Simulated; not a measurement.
# Calculations on SrO$_{2}$

**1. Relaxation**

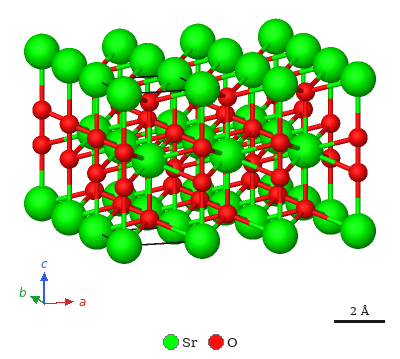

This is the input geometry for a relaxation of a crystal of SrO₂ (set up in I4/mmm). A ball-and-stick model of the conventional cell (2 times the calculation's cell), repeated 3 × 3 × 1 with one cell outlined, seen slightly off an axis. Lengths and directions refer to the drawn axes.

Case: relaxed at 25 GPa.

All numbers below come from an electronic-structure code, DFT PBE, scalar-relativistic, plane waves, PAW.

Input
```yaml
crystal:
  lattice:
    - [-1.6779360876, 1.6779360876, 3.1353758948]
    - [1.6779360876, -1.6779360876, 3.1353758948]
    - [1.6779360876, 1.6779360876, -3.1353758948]
  atoms:
    - { symbol: Sr, position: [0.0, 0.0, 0.0] }
    - { symbol: O, position: [0.3850302871, 0.3850302871, 0.0] }
    - { symbol: O, position: [0.6149697129, 0.6149697129, 0.0] }
basis:
  ecutwfc: 420
kpoints:
  mp_grid: { grid: [10, 10, 10] }
hamiltonian:
  xc: pbe
scf:
  occupations: { method: gaussian, width: 0.02 }
output:
  forces: true
  stress: true
  eigenvalues: true
relax:
  adjacent_minimum: "off"
  f_tol: 0.008
  max_steps: 50
  cell: { stress_tol: 0.08, p_target: 25.0 }
```

> What does the optimiser find from here?

Over 5 accepted moves (7 points after the start) the energy rises by 15.4 meV per cell of the calculation. With the target pressure of 25 GPa, the enthalpy E + pV changes by −10.7 meV per cell of the calculation. Largest force component: 0.79 eV/Å at the start, 0.00038 eV/Å at the end. Pressure: 25.31 GPa at the start and 25.00 GPa at the end. The SCF was repeated twice at an unchanged geometry on a basis and grid sized afresh for the cell, which shifted the energy by 0.5 meV per cell of the calculation at most. The largest moves relative to the cell, 0.015 Å, are those of O2 and O3. O2 goes along −c. Sr stays in place. Cell: a = b 3.356 → 3.355 Å (0.0 %), c 6.271 → 6.244 Å (−0.4 %). Volume −0.5 %. Near-neighbour distances that change, for instance: Sr1–O2 2.414 → 2.389 Å, O2–O3 1.442 → 1.465 Å. The space group stays I4/mmm (No. 139). The run took about 13 core-seconds on a shared host.

**2. Relaxation**

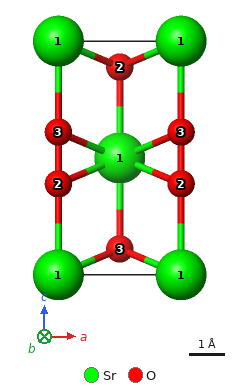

This is the input geometry for a relaxation of crystalline SrO2 (set up in I4/mmm). A ball-and-stick model of the conventional cell (2 times the calculation's cell), seen along the b axis. Lengths and directions refer to the drawn axes.

Case: relaxed at 4 GPa.

The calculation used an electronic-structure code, DFT PBE, scalar-relativistic, plane waves, PAW.

Input file:
```yaml
crystal:
  lattice:
    - [-1.7532445429, 1.7532445429, 3.3391647734]
    - [1.7532445429, -1.7532445429, 3.3391647734]
    - [1.7532445429, 1.7532445429, -3.3391647734]
  atoms:
    - { symbol: Sr, position: [0.0, 0.0, 0.0] }
    - { symbol: O, position: [0.3891264687, 0.3891264687, 0.0] }
    - { symbol: O, position: [0.6108735313, 0.6108735313, 0.0] }
basis:
  ecutwfc: 420
kpoints:
  mp_grid: { grid: [10, 10, 10] }
hamiltonian:
  xc: pbe
scf:
  occupations: { method: gaussian, width: 0.02 }
output:
  forces: true
  stress: true
  eigenvalues: true
relax:
  adjacent_minimum: "off"
  f_tol: 0.008
  max_steps: 50
  cell: { stress_tol: 0.08, p_target: 4.0 }
```

### What does the optimiser find from here?

The largest moves relative to the cell, 0.010 Å, are those of O2 and O3. O2 goes along −c. Sr stays in place. The drawn cell changes as follows: a = b 3.506 → 3.520 Å (+0.4 %), c 6.678 → 6.643 Å (−0.5 %); the volume changes by +0.3 %. Some distances before and after: Sr1–O2 2.599 → 2.575 Å, Sr1–Sr1 3.506 → 3.520 Å, O2–O3 1.481 → 1.494 Å, Sr1–O2 (another image) 2.588 → 2.599 Å. The space group stays I4/mmm (No. 139). Over 5 accepted moves (7 points after the start) the energy falls by 6.4 meV per cell of the calculation. With the target pressure of 4 GPa, the enthalpy E + pV changes by −3.8 meV per cell of the calculation. The largest force component goes from 0.37 to 0.0019 eV/Å. Pressure: 4.95 GPa at the start and 4.01 GPa at the end. At 2 points the geometry stayed and the basis and grid were re-selected for the new cell (energy shift of 0.8 meV per cell of the calculation at most each time).

History of the run:

```
step  E − E(0), meV/atom  largest force component, eV/Å  pressure, GPa  volume, Å³/atom                      note
   0                0.00                         0.3673           4.95           13.686                          
   1               -2.15                         0.1710           4.07           13.745                          
   2               -1.05                         0.0142           4.23           13.684                          
   3               -1.78                         0.0050           4.03           13.718                          
   4               -1.87                         0.0021           4.00           13.722                          
   5               -2.15                         0.0024           4.03           13.722  same geometry, new basis
   6               -2.10                         0.0020           4.01           13.720                          
   7               -2.13                         0.0019           4.01           13.720  same geometry, new basis
```

**3. A change**

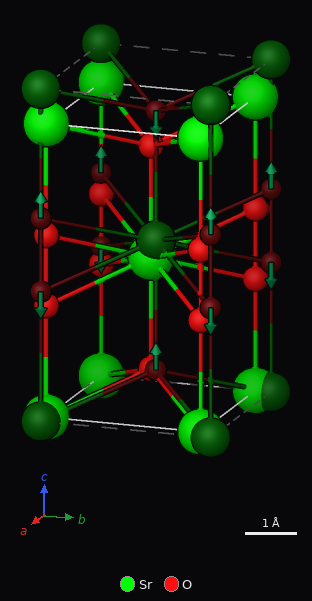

A crystal of SrO₂ (set up in I4/mmm), drawn pale, and a changed version of it, drawn solid. The green arrows show how the atoms are displaced (without the part that the change of the cell carries along), magnified 10 times. The picture is a ball-and-stick view of the conventional cell (2 times the calculation's cell), seen slightly off an axis. Lengths and directions refer to the drawn axes.

Level of theory: DFT PBE, scalar-relativistic, plane waves, PAW. Set-up: plane-wave cutoff 420 eV; k-point mesh 10 × 10 × 10; occupations gaussian; smearing width 0.02 eV; no spin polarisation.

Q: Describe the change and its computed effect.

A: The crystal is put under a hydrostatic pressure of 50 GPa. Cell and atoms are relaxed at that pressure. It costs 452 meV per atom. Pressure: 0.0 GPa before, 50.0 GPa after. The volume changes by −27.3 %, with a = b 3.563 → 3.233 Å (−9.3 %), c 6.818 → 6.016 Å (−11.8 %). The largest moves relative to the cell, 0.059 Å, are those of O atoms. Sr stays in place. Some distances before and after: O–Sr 2.658 → 2.286 Å, O–Sr 2.629 → 2.398 Å, O–O 1.503 → 1.444 Å. The space group stays I4/mmm (No. 139).
